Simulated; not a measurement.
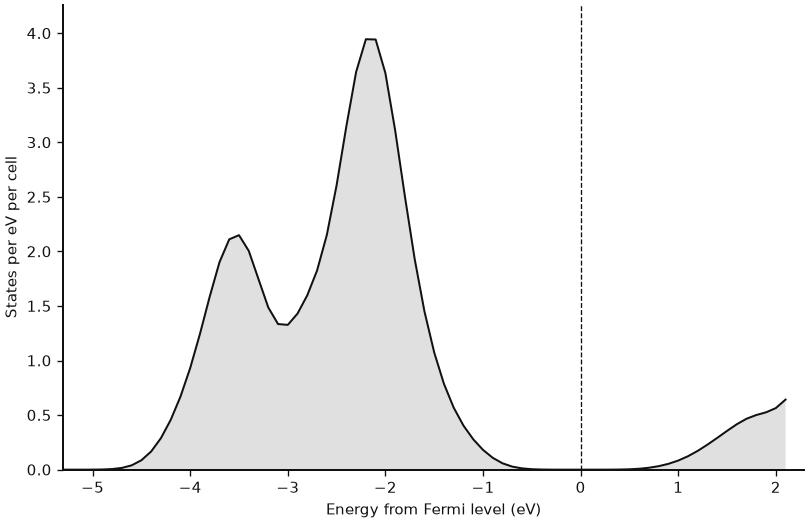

Density of states. Energies are counted from the Fermi level. The DOS curve is built from the levels of the k mesh with Gaussians 0.55 eV wide, which also blur the band edges; ripples of that width can come from the mesh.

Structure: rocksalt CaSe, space group Fm-3m (No. 225), 2 atoms in the primitive cell; cubic a = 5.912 Å.

Method: PBEsol, all-electron LAPW, inner shells corrected to Dirac's equation, no spin polarisation, no spin-orbit coupling, 8×8×8 k mesh.

Question: Metal or insulator, going by the density of states?

Answer: There is a gap; over the k points computed it is 1.93 eV (indirect; the smallest direct gap on the k mesh is 2.88 eV).

Question: Where is the tallest peak of the filled states in the window?

Answer: Within the window shown, the tallest peak of the filled states lies 1.2 eV under the valence-band top, at about 3.9 states per eV and cell.

Spin-orbit coupling is left out, which matters for Se. LDA, GGA and most meta-GGA functionals understate gaps.

The PBEsol band structure behind this (2 atoms in its input) took 3.9 s of wall time on one thread of Intel Xeon 6975P-C (Granite Rapids). Command: `dft run input.yaml --threads 1 --pin off --max-ram 3072MiB --backend cpu --events-out ev --progress --plain --runs-dir out`. The host was shared with other jobs. The program was a development build.
